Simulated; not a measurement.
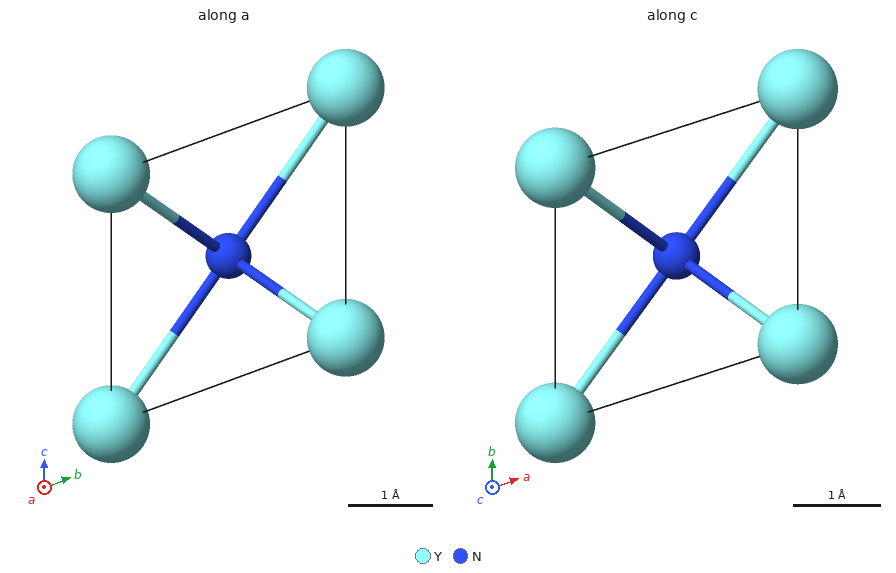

An orthographic ball-and-stick view of the structure, along the a axis and along the c axis. Thin lines show the simulation cell, with boundary atoms drawn in all their periodic places.

The calculation's input:
```yaml
crystal:
  lattice:
    - [0.0, 2.4480479756, 2.3817058755]
    - [2.4480479756, 0.0, 2.3817058755]
    - [2.4480479756, 2.4480479756, 0.0]
  atoms:
    - { symbol: "Y", position: [0.0, 0.0, 0.0] }
    - { symbol: "N", position: [0.5, 0.5, 0.5] }
kpoints:
  mp_grid: { grid: [10, 10, 10] }
  band_path:
    path:
      - [0.0, 0.0, 0.0]
      - [0.5, 0.0, 0.5]
      - [0.625, 0.25, 0.625]
      - [0.375, 0.375, 0.75]
      - [0.5, 0.5, 0.5]
      - [0.5, 0.25, 0.75]
      - [0.5, 0.5, 0.0]
    npoints: 1
hamiltonian:
  xc: r2scan
scf:
  occupations: { method: fermi_dirac, width: 0.02 }
  n_extra_bands: 4
output:
  forces: true
  stress: true
  eigenvalues: true
  write_density: true
  write_potential: true
  elf: true
  volumetric_format: npy
```
Run as:
```sh
dft run input.yaml --threads 4 --pin off --max-ram 5529MiB --backend cpu --events-out ev --progress --plain --runs-dir out
```

Method used: unnamed code, DFT, r2SCAN, plane waves, PAW. It ran with 500 eV cutoff, k-points on a 10×10×10 grid, Fermi-Dirac smearing of 0.02 eV, no spin polarisation.

**Is the electronic structure metallic or gapped?**

A semiconductor at this level, with a gap of 0.38 eV, indirect; the smallest direct gap is 0.83 eV.

**How far is the cell from zero pressure?**

The computed pressure is 5.2 GPa (compressed: it would expand). The stress isn't hydrostatic: its largest component is 10.7 GPa in size.

The structure was taken from a structure based on an entry of the Crystallography Open Database. The cell was then strained or its atoms displaced on purpose. It was run through an electronic-structure code as a DFT input.

At this level of theory the cell isn't at rest (compressed, at 5 GPa), so its distances can differ from those at equilibrium, the more so the softer the solid.

Run time: the r2SCAN single point behind this (2 atoms in its input) took 0.92 s of wall time on 4 threads of AMD EPYC 9R45 (Zen 5), with a peak memory of 0.46 GiB. The host was shared with other jobs. The program was a development build.
